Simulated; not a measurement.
**Run report: Si8O15, nudged elastic band (part 3 of 3)**

The same run, continued: Si8O15 (defect cell, 23 atoms in the cell); DFT PBE-D3(BJ), scalar-relativistic, plane waves, PAW, PAW set soft_1, no spin polarisation; cutoff 420 eV, 2×2×2 k-mesh, Fermi–Dirac smearing of 0.05 eV. The structure derives from an entry of the Crystallography Open Database. One setting was made poor on purpose. It belongs to a series of runs on one base structure; here: band between the two ends.

Geometry of the input (Å; fractional positions):
```
0.0000  5.0462  4.4946
4.0970  0.0000  4.4946
4.0970  5.0462  0.0000
Si 0.1994  0.0469  0.9510
Si 0.3125  0.4512  0.0367
Si 0.7977  0.9462  0.0504
Si 0.1989  0.0520  0.4493
O  0.4018  0.5168  0.2173
O  0.2662  0.1520  0.6156
O  0.3611  0.7153  0.5210
O  0.4673  0.1135  0.1489
O  0.0957  0.9815  0.2855
O  0.2322  0.3442  0.8843
O  0.1342  0.7852  0.9819
O  0.0395  0.3827  0.3445
Si 0.6978  0.5436  0.4672
Si 0.7981  0.9485  0.5497
Si 0.2970  0.4499  0.5523
Si 0.6980  0.5477  0.9579
O  0.8973  0.0207  0.7153
O  0.7651  0.6501  0.1199
O  0.8614  0.2142  0.0160
O  0.9605  0.6136  0.6560
O  0.7318  0.8463  0.3866
O  0.6327  0.2829  0.4867
O  0.5335  0.8754  0.8465
```

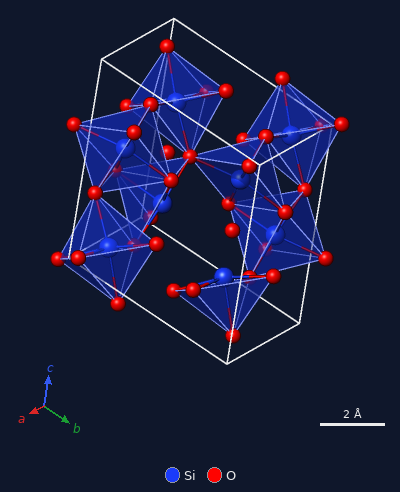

*The input geometry (polyhedral view of the reduced cell, seen slightly off an axis; polyhedra are completed across the faces of the cell). An atom can appear more than once, as a periodic image.*

A deliberately poor setting: long steps. The k-point mesh may be coarse for a cell of this size, so the results may not be converged. Whether the highest image is a saddle point, and of what order, was not checked.

The PBE-D3(BJ) path search behind this (23 atoms in its input) took 5.4 min of wall time on one thread of Intel Xeon 6975P-C (Granite Rapids), with a peak memory of 0.71 GiB. Command: `dft run input.yaml --threads 1 --pin off --max-ram 3072MiB --backend cpu --events-out ev --progress --plain --runs-dir out`. The host was shared with other jobs. The program was a development build.
